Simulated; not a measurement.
# CsI: optics inputs, tried as typed

Aim: run 4 optics inputs for CsI as typed, and read from each log whether it ends well.

Method: plane waves, PAW; the settings change from run to run, as each input shows.

### Step 1. The structure to begin with

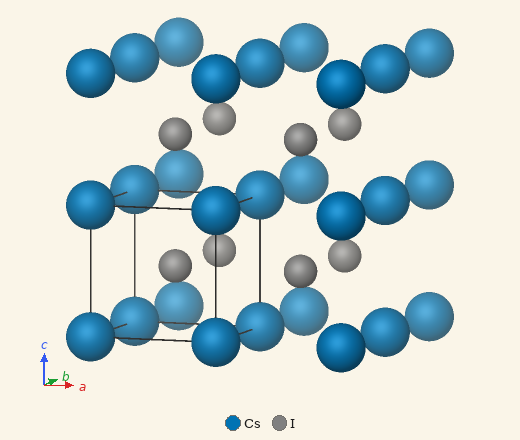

The starting structure, seen slightly off an axis (caesium blue, iodine grey). 2×2×2 cells are drawn. Atoms on the faces are drawn again on the opposite ones.

As a file:

```xyz
2
Lattice="4.6081 0.0000 0.0000 0.0000 4.6081 0.0000 0.0000 0.0000 4.6081" Properties=species:S:1:pos:R:3 pbc="T T T"
Cs    0.0000    0.0000    0.0000
I     2.3040    2.3040    2.3040
```

The cell was relaxed beforehand with r2SCAN; those runs aren't shown. No run includes spin-orbit coupling, which matters for Cs, I.

For scale, an earlier run with the standard settings (PBE, 4×4×4, gaussian width 0.1 eV, scissors 0 eV) gave ε∞ 3.66; tallest peak of ε₂: 7.6 at 5.55 eV.

### Step 2. Run 1

input.yaml

```yaml
crystal:
  lattice:
    - [4.6080833777, 0.0, 0.0]
    - [0.0, 4.6080833777, 0.0]
    - [0.0, 0.0, 4.6080833777]
  atoms:
    - { symbol: Cs, position: [0.0, 0.0, 0.0] }
    - { symbol: I, position: [0.5, 0.5, 0.5] }
kpoints:
  mp_grid: { grid: [6, 6, 6] }
hamiltonian:
  xc: lda
scf:
  occupations: { method: fixed }
output:
  optics:
    e_range: [0.5, 15]
    de: 0.1
    sigma: 5
    scissors: 0.6
    scheme: gaussian
    bands: auto
  write_density: true
  write_potential: true
  elf: true
  volumetric_format: npy
```

On the command line:

```bash
$ dft run input.yaml --threads 4 --pin off --max-ram 3686MiB --backend cpu --events-out ev --progress --plain --runs-dir out
```

Standard output:

```text
Warning: RAYON_NUM_THREADS=4 ignored (pool sized by the plan → 4); use --threads N
Engine: dft, aarch64-unknown-linux-gnu
Pseudopotentials: kind: paw
Pseudopotential: Cs, paw, valence charge 9, recommended cutoff 420 eV (normal), Cs.paw
Pseudopotential: I, paw, valence charge 17, recommended cutoff 420 eV (normal), I.paw
Functional definition: SPW92
  exchange = slater_x
  correlation = pw_c
Crystal: 2 atoms, lattice volume = 97.850 Å³
Basis set: ecut = 420 eV, 1935 PW (Γ)
Bands: 17, of which v1, the nominal top of the filled ones, is band 13 counted from 1 (12 counted from 0)
Symmetry: 48 space group operations
Space group: Pm-3m (ITA 221), of the structure as read, at distance tolerance 4.6e-5 Å
k-points: 20 of 216
Non-local potential: Cs, projectors of the file, l = 0: 3, l = 1: 2, l = 2: 2, l = 3: 2
Non-local potential: I, projectors of the file, l = 0: 2, l = 1: 2, l = 2: 2, l = 3: 2
PAW form: soft (Blöchl's): semilocal exchange-correlation on the pseudo side does not see the compensation charge
PAW frozen core: Cs, regenerated for the run's functional, and the local potential with it (the file was generated under x = pbe(κ = 0.804, μ = 0.2195149727645171), c = pbe(β = 0.06672455060314922))
PAW frozen core: I, regenerated for the run's functional, and the local potential with it (the file was generated under x = pbe(κ = 0.804, μ = 0.2195149727645171), c = pbe(β = 0.06672455060314922))
PAW one-centre angular grid: Cs, 194 points (default); XC on 64 Gauss nodes
PAW one-centre angular grid: I, 590 points (default); XC on 64 Gauss nodes
Initial density: superposition of atomic densities (neutral atoms: chi_scale 0, normalization atom), corrected by the library's trained network
Initial wavefunctions: pseudopotential atomic-orbital guess
Functional: x = slater, c = lda
SCF iter   1: F=—  HF=-12863.831631 eV  |F-HF|=—  |Δ(HF+E_count)|=         —  Δρ=3.55e-3  dr2=7.30e-3  ethr=1.77e-3  ⟨swp⟩=5.8  Hψ=1642  notcnv=0  defer=33
preconditioner: auto → Resta (q_TF=auto, 2.188 Å⁻¹)  ε∞=2.7  [insulator: Δε(μ)=3.415 eV  Ē_g=10.627 eV  n_scr=18 (ndim 8)  ℏωp=14.0 eV  f_vac=0.030  ε∞_Penn≈2.7]
SCF iter   2: F=—  HF=-12863.830450 eV  |F-HF|=—  |Δ(HF+E_count)|=   1.18e-3  Δρ=1.92e-3  dr2=2.20e-3  ethr=2.81e-5  ⟨swp⟩=3.0  Hψ=669  notcnv=0  defer=35
SCF iter   3: F=—  HF=-12863.830420 eV  |F-HF|=—  |Δ(HF+E_count)|=   3.04e-5  Δρ=1.91e-4  dr2=4.88e-5  ethr=8.47e-6  ⟨swp⟩=3.0  Hψ=532  notcnv=0  defer=35
SCF iter   4: F=—  HF=-12863.830429 eV  |F-HF|=—  |Δ(HF+E_count)|=   9.37e-6  Δρ=3.55e-5  dr2=1.01e-6  ethr=1.88e-7  ⟨swp⟩=2.5  Hψ=606  notcnv=0  defer=35
SCF iter   5: F=—  HF=-12863.830428 eV  |F-HF|=—  |Δ(HF+E_count)|=   4.95e-7  Δρ=9.29e-6  dr2=8.58e-8  ethr=3.89e-9  ⟨swp⟩=2.0  Hψ=599  notcnv=0  defer=32
SCF iter   6: F=—  HF=-12863.830429 eV  |F-HF|=—  |Δ(HF+E_count)|=   6.35e-8  Δρ=2.36e-6  dr2=5.77e-9  ethr=3.30e-10  ⟨swp⟩=2.0  Hψ=600  notcnv=0  defer=32
SCF iter   7: F=—  HF=-12863.830429 eV  |F-HF|=—  |Δ(HF+E_count)|=  8.33e-10  Δρ=3.45e-7  dr2=1.58e-10  ethr=2.22e-11  ⟨swp⟩=2.0  Hψ=600  notcnv=0  defer=32
SCF iter   8: F=—  HF=-12863.830429 eV  |F-HF|=—  |Δ(HF+E_count)|=  1.56e-10  Δρ=8.10e-8  dr2=1.02e-11  ethr=1.00e-12  ⟨swp⟩=8.7  Hψ=1741  notcnv=0
SCF iter   9: F=-12863.830429 eV  HF=-12863.830429 eV  |F-HF|=1.27e-11  |Δ(HF+E_count)|=  3.64e-12  Δρ=1.17e-8  dr2=1.52e-13  ethr=1.00e-12  ⟨swp⟩=2.8  Hψ=709  notcnv=0
SCF 1 converged in 9 iterations: F = -12863.830429 eV  dr2 = 1.52e-13
NSCF: frozen V_eff on 20 k-points
Optics k sum: 0 of 20 k-points
[...]
output.optics: what the bands over the 103 summed would add to eps1, eps2 and the energy-loss function is held between a lower and an upper bound (2 Lanczos steps). eps1, eps2 and their loss function (loss_summed_bands) are given on every row as the summed bands alone make them. Along an axis, on a row where the two bounds hold the loss function to about 1 % of the greater of itself and 0.5 % of |1/eps|, its cell (loss_completed) is given, with the completed eps1 and eps2 that it is formed of (a cell that is left empty reads nan in the table and null in the record). The two bounds hold it so along every axis on all 146 rows up to 15.000 eV. The run works to bound the rows up to 24.883 eV and no higher ones: a peak of the loss function over that energy may be left empty with no warning. To have the run work for it, set output.optics.bands.spectra_wanted_up_to to a higher energy. perfect_screening_sum, loss_f_sum_n_eff and, beside carriers, perfect_screening_limit are those of loss_summed_bands: over the bounded function the two sums would run over rows that are not all bounded, and lack what the bands left out lay past the top of the energy grid. Bounded is said of the bands left out alone, which are those that the basis at basis.ecutwfc holds: it says nothing of that cutoff, of the k-point mesh, of what the sum inside its cells errs by (eps2_relative_error), of the factors of all_electron_strengths, nor of how far the SCF is converged. The bands left out are taken at the k-points, and what their mean over the points' cells stands off that by is in neither bound: the run's estimate of it, which the test of a row counts in, is 0.00 % of |eps| at the most among the values given; where the mean stood off by over 0.5 % the points' spread read 0.1 to 3 times that
SCF converged after 9 iterations
Free energy (F): -12863.830429 eV
Harris-Foulkes:  -12863.830429 eV  (|F-HF|=1.27e-11)
Internal energy: -12863.830429 eV  (E = F + TS)
E sigma→0 (E₀):  -12863.830429 eV
Fermi energy:    3.456115 eV
--- Per-component energies (eV) ---
  E_band       = -447.744308
  E_kinetic    = 332.114312
  E_local      = -2486.075724  (includes V_loc(G=0)·N_el)
  E_nonlocal   = -52.756362
  E_hartree    = 1229.237583
  E_xc         = -300.330481
  E_vxc        = -255.598364  (∫ρ·V_xc dr)
  E_paw        = -9563.419778  (= ΣΔE_a)
  E_vpaw       = -443.903399  (= ΣTr[D̂ρ^β])
  E_aug_tail   = 0.000050  (compensation charges beyond the density's cutoff)
  E_ewald      = -2023.651801
  E_core_change = 1.051771  (= ΣΔE_core)
  E_smearing   = -0.000000  (= −TS)
  E_closure    = 0.000000  (closes the sum)
  Σ components = -12863.830429   (vs F -12863.830429, Δ=0.00e0)
--- Band table (eV; the first three rows and the last of 20) ---
  k-point 0: bands = ["-39.3934", "-39.3934", "-39.3934", "-39.3920", "-39.3920", "-16.9720", "-7.2651", "-3.6031", "-3.6031", "-3.6031", "3.3641", "3.3641", "3.3641", "6.8994", "7.4840", "7.4840", "11.1139"]
  k-point 1: bands = ["-39.3934", "-39.3934", "-39.3933", "-39.3919", "-39.3919", "-16.9664", "-7.2654", "-3.6468", "-3.5882", "-3.5882", "2.8883", "3.3303", "3.3303", "7.4961", "7.6446", "8.0610", "11.0041"]
  k-point 2: bands = ["-39.3934", "-39.3934", "-39.3933", "-39.3920", "-39.3918", "-16.9552", "-7.2679", "-3.7233", "-3.5579", "-3.5579", "2.1876", "3.2602", "3.2602", "8.0854", "8.6814", "9.2954", "10.7689"]
  k-point 19: bands = ["-39.3934", "-39.3934", "-39.3934", "-39.3917", "-39.3917", "-16.9100", "-7.0120", "-3.8508", "-3.8508", "-3.8508", "2.1817", "2.1817", "2.1817", "10.3384", "10.3384", "10.3384", "11.0780"]
```

Run time: 8.9 s. Hardware: 4 threads of Arm Neoverse V2, shared host; peak memory 0.79 GiB.

optics.tsv begins:

```
# eps_inf(xx yy zz) = 4.090506 4.090506 4.090506
# eps_inf_bands = all
# eps_inf_summed_bands(xx yy zz) = 4.087032 4.087032 4.087032
# eps_inf_completed(xx yy zz) = 4.090506 4.090506 4.090506
# eps2_relative_error = 0.0016
# eps_inf_relative_error = 0.0040
# f_sum_n_eff(xx yy zz) = 26.952008 26.952008 26.952008 of n_electrons = 26.000000
# n_bands = 103
# n_bands_set_by = photon_energy
# valid_up_to_ev = 31.889954
# least_direct_gap_ev = 3.535264e0 at k(fractional) = 0.000000 0.000000 0.000000, k_point = 0, channel = 0, bands = 12 13 (counted from 0)
```

The dielectric function from optics.tsv (isotropic), one row in 5:

```tsv
E (eV)	ε₂ xx	ε₁ xx
0.50	0.19	4.08
1.00	0.37	4.07
1.50	0.57	4.05
2.00	0.76	4.01
2.50	0.96	3.97
3.00	1.16	3.90
3.50	1.36	3.81
4.00	1.56	3.70
4.50	1.75	3.57
5.00	1.92	3.42
5.50	2.08	3.24
6.00	2.22	3.05
6.50	2.33	2.84
7.00	2.41	2.63
7.50	2.47	2.41
8.00	2.50	2.19
8.50	2.51	1.99
9.00	2.49	1.79
9.50	2.46	1.60
10.00	2.41	1.42
10.50	2.35	1.26
11.00	2.28	1.12
11.50	2.21	0.98
12.00	2.13	0.86
12.50	2.05	0.75
13.00	1.96	0.65
13.50	1.87	0.55
14.00	1.78	0.47
14.50	1.69	0.39
15.00	1.59	0.32
```

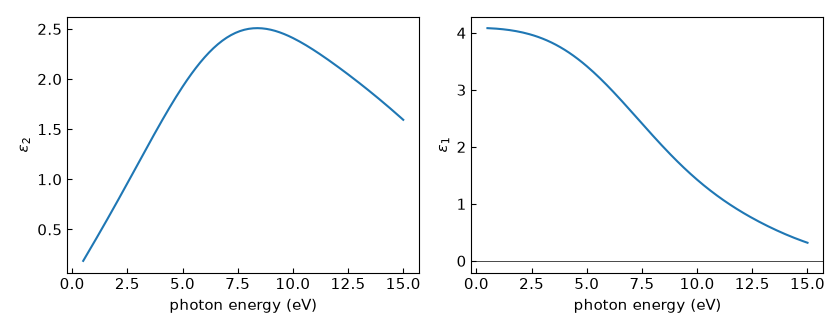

ε₂ and ε₁ against photon energy, from the bands summed.

Tallest peaks of ε₂: 2.5 at 8.40 eV.

Diagnosis: The run ends without an error, but its result can't be used. A broadening of 5 eV washes out every line. To mend it, take about 0.1 eV.

### Step 3. Run 2

input.yaml

```yaml
crystal:
  lattice:
    - [4.6080833777, 0.0, 0.0]
    - [0.0, 4.6080833777, 0.0]
    - [0.0, 0.0, 4.6080833777]
  atoms:
    - { symbol: Cs, position: [0.0, 0.0, 0.0] }
    - { symbol: I, position: [0.5, 0.5, 0.5] }
kpoints:
  mp_grid: { grid: [4, 4, 4] }
hamiltonian:
  xc: pbe
scf:
  occupations: { method: fixed }
output:
  optics:
    e_range: [0, 20]
    de: 40
    sigma: 0.25
    scissors: 2.5
    scheme: fermi_dirac
    bands: auto
```

On the command line:

```bash
$ dft run input.yaml --threads 4 --pin off --max-ram 3686MiB --backend cpu --events-out ev --progress --plain --runs-dir out
```

Standard output, cut to the lines that bear on the results:

```text
Warning: RAYON_NUM_THREADS=4 ignored (pool sized by the plan → 4); use --threads N
[...]
[... 3 set-up lines as earlier in the session ...]
Functional definition: PBE
[...]
Crystal: 2 atoms, lattice volume = 97.850 Å³
Basis set: ecut = 420 eV, 1935 PW (Γ)
Bands: 17, of which v1, the nominal top of the filled ones, is band 13 counted from 1 (12 counted from 0)
[... 2 set-up lines as earlier in the session ...]
k-points: 10 of 64
[...]
SCF iter   1: F=—  HF=-13186.745474 eV  |F-HF|=—  |Δ(HF+E_count)|=         —  Δρ=3.45e-4  dr2=6.74e-5  ethr=1.77e-3  ⟨swp⟩=5.9  Hψ=801  notcnv=0  defer=13
[...]
SCF iter   8: F=-13186.746178 eV  HF=-13186.746178 eV  |F-HF|=3.64e-12  |Δ(HF+E_count)|=  1.82e-12  Δρ=2.11e-8  dr2=6.98e-13  ethr=1.00e-12  ⟨swp⟩=6.8  Hψ=800  notcnv=0
[...]
NSCF: frozen V_eff on 10 k-points
[...]
SCF converged after 8 iterations
Free energy (F): -13186.746178 eV
[...]
E sigma→0 (E₀):  -13186.746178 eV
Fermi energy:    3.742123 eV
[...]
--- Band table (eV; the first three rows and the last of 10) ---
  k-point 0: bands = ["-39.1244", "-39.1244", "-39.1244", "-39.1232", "-39.1232", "-16.6660", "-6.8688", "-3.3735", "-3.3735", "-3.3735", "3.6525", "3.6525", "3.6525", "7.5424", "7.9742", "7.9742", "11.4641"]
[...]
```

It took 5.7 s on 4 threads of Arm Neoverse V2, shared host; peak memory 0.63 GiB.

optics.tsv begins:

```
# eps_inf(xx yy zz) = 3.010829 3.010829 3.010829
# eps_inf_bands = all
# eps_inf_summed_bands(xx yy zz) = 2.997362 2.997362 2.997362
# eps_inf_completed(xx yy zz) = 3.010829 3.010829 3.010829
# eps2_relative_error = 0.0018
# eps_inf_relative_error = 0.0039
# f_sum_n_eff(xx yy zz) = 23.137730 23.137730 23.137730 of n_electrons = 26.000000
# n_bands = 66
# n_bands_set_by = photon_energy
# valid_up_to_ev = 31.445358
# least_direct_gap_ev = 3.889915e0 at k(fractional) = 0.000000 0.000000 0.000000, k_point = 0, channel = 0, bands = 12 13 (counted from 0)
```

The dielectric function from optics.tsv (isotropic):

```csv
E (eV),ε₂ xx,ε₁ xx
0.00,0.00,3.00
```

What is wrong: No error, yet the numbers are spoiled by the input. The energy step is wider than the whole range. Fix: take a step of about 0.05 eV.

### Step 4. Run 3

input.yaml: that of step 3 with these lines changed.

```diff
@@ -11,3 +11,3 @@
 hamiltonian:
-  xc: pbe
+  xc: pbesol
 scf:
@@ -16,7 +16,7 @@
   optics:
-    e_range: [0, 20]
-    de: 40
-    sigma: 0.25
+    e_range: [2, 10]
+    de: 0.05
+    sigma: 0.4
     scissors: 2.5
-    scheme: fermi_dirac
+    scheme: gaussian
     bands: auto
```

On the command line:

```bash
$ dft run input.yaml --threads 4 --pin off --max-ram 3686MiB --backend cpu --events-out ev --progress --plain --runs-dir out
```

Standard output:

```text
Warning: RAYON_NUM_THREADS=4 ignored (pool sized by the plan → 4); use --threads N
[... 4 set-up lines as earlier in the session ...]
Functional definition: PBEsol
  exchange = pbesol_x
  correlation = pbesol_c
Crystal: 2 atoms, lattice volume = 97.850 Å³
Basis set: ecut = 420 eV, 1935 PW (Γ)
Bands: 17, of which v1, the nominal top of the filled ones, is band 13 counted from 1 (12 counted from 0)
[... 2 set-up lines as earlier in the session ...]
k-points: 10 of 64
[... 9 set-up lines as earlier in the session ...]
Functional: x = pbesol(κ = 0.804, μ = 0.12345679012345678), c = pbesol(β = 0.046)
SCF iter   1: F=—  HF=-13021.154530 eV  |F-HF|=—  |Δ(HF+E_count)|=         —  Δρ=1.51e-3  dr2=2.58e-3  ethr=1.77e-3  ⟨swp⟩=5.8  Hψ=799  notcnv=0  defer=13
preconditioner: auto → Resta (q_TF=auto, 2.188 Å⁻¹)  ε∞=2.7  [insulator: Δε(μ)=3.624 eV  Ē_g=10.726 eV  n_scr=18 (ndim 8)  ℏωp=14.0 eV  f_vac=0.030  ε∞_Penn≈2.7]
SCF iter   2: F=—  HF=-13021.154679 eV  |F-HF|=—  |Δ(HF+E_count)|=   1.48e-4  Δρ=8.26e-4  dr2=6.92e-4  ethr=9.94e-6  ⟨swp⟩=3.6  Hψ=414  notcnv=0  defer=19
SCF iter   3: F=—  HF=-13021.155130 eV  |F-HF|=—  |Δ(HF+E_count)|=   4.52e-4  Δρ=1.75e-4  dr2=3.54e-5  ethr=2.66e-6  ⟨swp⟩=2.1  Hψ=263  notcnv=0  defer=18
SCF iter   4: F=—  HF=-13021.155178 eV  |F-HF|=—  |Δ(HF+E_count)|=   4.71e-5  Δρ=2.33e-5  dr2=5.17e-7  ethr=1.36e-7  ⟨swp⟩=2.0  Hψ=257  notcnv=0  defer=18
SCF iter   5: F=—  HF=-13021.155174 eV  |F-HF|=—  |Δ(HF+E_count)|=   3.77e-6  Δρ=8.53e-6  dr2=6.13e-8  ethr=1.99e-9  ⟨swp⟩=2.0  Hψ=300  notcnv=0  defer=16
SCF iter   6: F=—  HF=-13021.155174 eV  |F-HF|=—  |Δ(HF+E_count)|=   5.29e-9  Δρ=1.04e-6  dr2=1.46e-9  ethr=2.36e-10  ⟨swp⟩=2.0  Hψ=300  notcnv=0  defer=16
SCF iter   7: F=—  HF=-13021.155174 eV  |F-HF|=—  |Δ(HF+E_count)|=   4.41e-9  Δρ=2.20e-7  dr2=6.04e-11  ethr=5.61e-12  ⟨swp⟩=2.0  Hψ=239  notcnv=0  defer=16
SCF iter   8: F=-13021.155174 eV  HF=-13021.155174 eV  |F-HF|=1.09e-11  |Δ(HF+E_count)|=  1.67e-10  Δρ=5.50e-8  dr2=2.21e-12  ethr=1.00e-12  ⟨swp⟩=7.4  Hψ=789  notcnv=0
SCF 1 converged in 8 iterations: F = -13021.155174 eV  dr2 = 2.21e-12
NSCF: frozen V_eff on 10 k-points
Optics k sum: 0 of 10 k-points
[...]
output.optics: what the bands over the 66 summed would add to eps1, eps2 and the energy-loss function is held between a lower and an upper bound (5 Lanczos steps). eps1, eps2 and their loss function (loss_summed_bands) are given on every row as the summed bands alone make them. Along an axis, on a row where the two bounds hold the loss function to about 1 % of the greater of itself and 0.5 % of |1/eps|, its cell (loss_completed) is given, with the completed eps1 and eps2 that it is formed of (a cell that is left empty reads nan in the table and null in the record). The two bounds hold it so along every axis on all 161 rows up to 10.000 eV. The run works to bound the rows up to 24.883 eV and no higher ones: a peak of the loss function over that energy may be left empty with no warning. To have the run work for it, set output.optics.bands.spectra_wanted_up_to to a higher energy. perfect_screening_sum, loss_f_sum_n_eff and, beside carriers, perfect_screening_limit are those of loss_summed_bands: over the bounded function the two sums would run over rows that are not all bounded, and lack what the bands left out lay past the top of the energy grid. Bounded is said of the bands left out alone, which are those that the basis at basis.ecutwfc holds: it says nothing of that cutoff, of the k-point mesh, of what the sum inside its cells errs by (eps2_relative_error), of the factors of all_electron_strengths, nor of how far the SCF is converged. The bands left out are taken at the k-points, and what their mean over the points' cells stands off that by is in neither bound: the run's estimate of it, which the test of a row counts in, is 0.01 % of |eps| at the most among the values given; where the mean stood off by over 0.5 % the points' spread read 0.1 to 3 times that
SCF converged after 8 iterations
Free energy (F): -13021.155174 eV
Harris-Foulkes:  -13021.155174 eV  (|F-HF|=1.09e-11)
Internal energy: -13021.155174 eV  (E = F + TS)
E sigma→0 (E₀):  -13021.155174 eV
Fermi energy:    3.625633 eV
--- Per-component energies (eV) ---
  E_band       = -443.062221
  E_kinetic    = 331.580346
  E_local      = -2480.665670  (includes V_loc(G=0)·N_el)
  E_nonlocal   = -57.137135
  E_hartree    = 1229.041868
  E_xc         = -300.092279
  E_vxc        = -254.893380  (∫ρ·V_xc dr)
  E_paw        = -9720.786812  (= ΣΔE_a)
  E_vpaw       = -440.030197  (= ΣTr[D̂ρ^β])
  E_aug_tail   = 0.000007  (compensation charges beyond the density's cutoff)
  E_ewald      = -2023.651801
  E_core_change = 0.556302  (= ΣΔE_core)
  E_smearing   = -0.000000  (= −TS)
  E_closure    = 0.000000  (closes the sum)
  Σ components = -13021.155174   (vs F -13021.155174, Δ=0.00e0)
--- Band table (eV; the first three rows and the last of 10) ---
  k-point 0: bands = ["-39.2214", "-39.2214", "-39.2214", "-39.2201", "-39.2201", "-16.7595", "-7.0273", "-3.4422", "-3.4422", "-3.4422", "3.5340", "3.5340", "3.5340", "7.2567", "7.7644", "7.7644", "11.3319"]
  k-point 1: bands = ["-39.2214", "-39.2214", "-39.2214", "-39.2201", "-39.2200", "-16.7484", "-7.0291", "-3.5200", "-3.4130", "-3.4130", "2.7010", "3.4675", "3.4675", "8.1217", "8.3834", "8.9529", "11.1938"]
  k-point 2: bands = ["-39.2214", "-39.2214", "-39.2214", "-39.2201", "-39.2199", "-16.7373", "-7.0335", "-3.5836", "-3.3832", "-3.3832", "2.0988", "3.3979", "3.3979", "8.7660", "9.8620", "10.1545", "10.2719"]
  k-point 9: bands = ["-39.2215", "-39.2215", "-39.2215", "-39.2199", "-39.2199", "-16.6983", "-6.7717", "-3.6816", "-3.6816", "-3.6816", "2.3649", "2.3649", "2.3649", "10.6083", "10.6083", "10.6083", "11.3235"]
```

Wall time 5.5 s (4 threads of Arm Neoverse V2, shared host); peak memory 0.6 GiB.

optics.tsv begins:

```
# eps_inf(xx yy zz) = 3.058621 3.058621 3.058621
# eps_inf_bands = all
# eps_inf_summed_bands(xx yy zz) = 3.045107 3.045107 3.045107
# eps_inf_completed(xx yy zz) = 3.058621 3.058621 3.058621
# eps2_relative_error = 0.0011
# eps_inf_relative_error = 0.0039
# f_sum_n_eff(xx yy zz) = 23.161264 23.161264 23.161264 of n_electrons = 26.000000
# n_bands = 66
# n_bands_set_by = photon_energy
# valid_up_to_ev = 32.658881
# least_direct_gap_ev = 3.722774e0 at k(fractional) = 0.000000 0.000000 0.000000, k_point = 0, channel = 0, bands = 12 13 (counted from 0)
```

The dielectric function from optics.tsv (isotropic), one row in 6:

```csv
E (eV),ε₂ xx,ε₁ xx
5.60,0.00,4.30
5.90,0.04,4.64
6.20,0.19,5.10
6.50,0.53,5.61
6.80,1.05,6.12
7.10,1.82,6.67
7.40,3.18,7.12
7.70,5.13,6.62
8.00,6.42,4.79
8.30,6.25,2.91
8.60,5.49,1.89
8.90,4.77,1.45
9.20,4.32,1.60
9.50,4.91,1.60
9.80,5.33,0.21
```

Tallest peaks of ε₂: 6.5 at 8.10 eV, 5.4 at 9.75 eV.

[end of part 1 of 2]
